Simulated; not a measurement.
```cif
data_structure
_symmetry_space_group_name_H-M 'P 1'
_symmetry_Int_Tables_number 1
_cell_length_a 3.5307
_cell_length_b 3.5307
_cell_length_c 17.0182
_cell_angle_alpha 90.000
_cell_angle_beta 90.000
_cell_angle_gamma 120.000
_cell_volume 183.72
loop_
_atom_site_label
_atom_site_type_symbol
_atom_site_fract_x
_atom_site_fract_y
_atom_site_fract_z
_atom_site_occupancy
Y1 Y 0.33333 0.66667 0.16667 1
Y2 Y 0.00000 0.00000 0.50000 1
Y3 Y 0.66667 0.33333 0.83333 1
Cu1 Cu 0.00000 0.00000 0.00000 1
Cu2 Cu 0.66667 0.33333 0.33333 1
Cu3 Cu 0.33333 0.66667 0.66667 1
O1 O 0.00000 0.00000 0.10644 1
O2 O 0.66667 0.33333 0.43977 1
O3 O 0.33333 0.66667 0.77311 1
O4 O 0.66667 0.33333 0.22689 1
O5 O 0.33333 0.66667 0.56023 1
O6 O 0.00000 0.00000 0.89356 1
```

Space group R-3m; a structure from a database of computed crystals, not necessarily the ambient phase; computed pressure about 3 GPa in this cell; computed without spin polarisation.

Theory: DFT PBE, scalar-relativistic, plane waves, PAW.

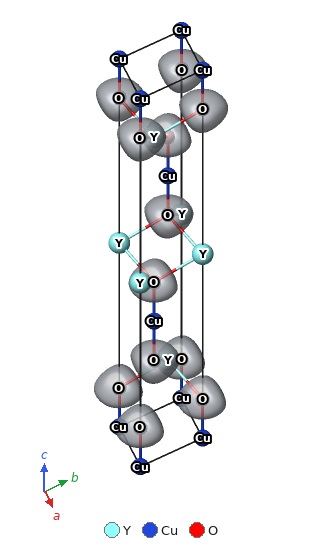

YCuO$_{2}$. Isosurface of the electron localisation function at 0.6 (grey), seen at an oblique angle. Core shells and regions of very low density are left out. Sticks mark near contacts.

Q: What do the ELF domains correspond to?

A: The surface consists of six regions wrapped around O (the valence shell of each), counted in one cell of 12 atoms. Regions shared between cells count once.

Values along the shortest contacts:
Cu–O (1.81 Å): the ELF peaks at about 0.80 in the valence shell of O, 0.6 Å from its nucleus, and is about 0.25 at the midpoint (no shared electron pair shows on this line). Y–O (2.28 Å): the ELF peaks at about 0.85 in the valence shell of O, 0.6 Å from its nucleus, and drops to about 0.15 between the two atoms; an ionic contact with no shared pair.

Timing: a run of the PBE single point behind this (4 atoms in its input) took 2.1 s of wall time on one thread of Intel Xeon 6975P-C (Granite Rapids), with a peak memory of 0.43 GiB. Command: `dft run input.yaml --threads 1 --pin off --max-ram 2560MiB --backend cpu --events-out ev --progress --plain --runs-dir out`. The host was shared, so the time is rough. The program was a development build.
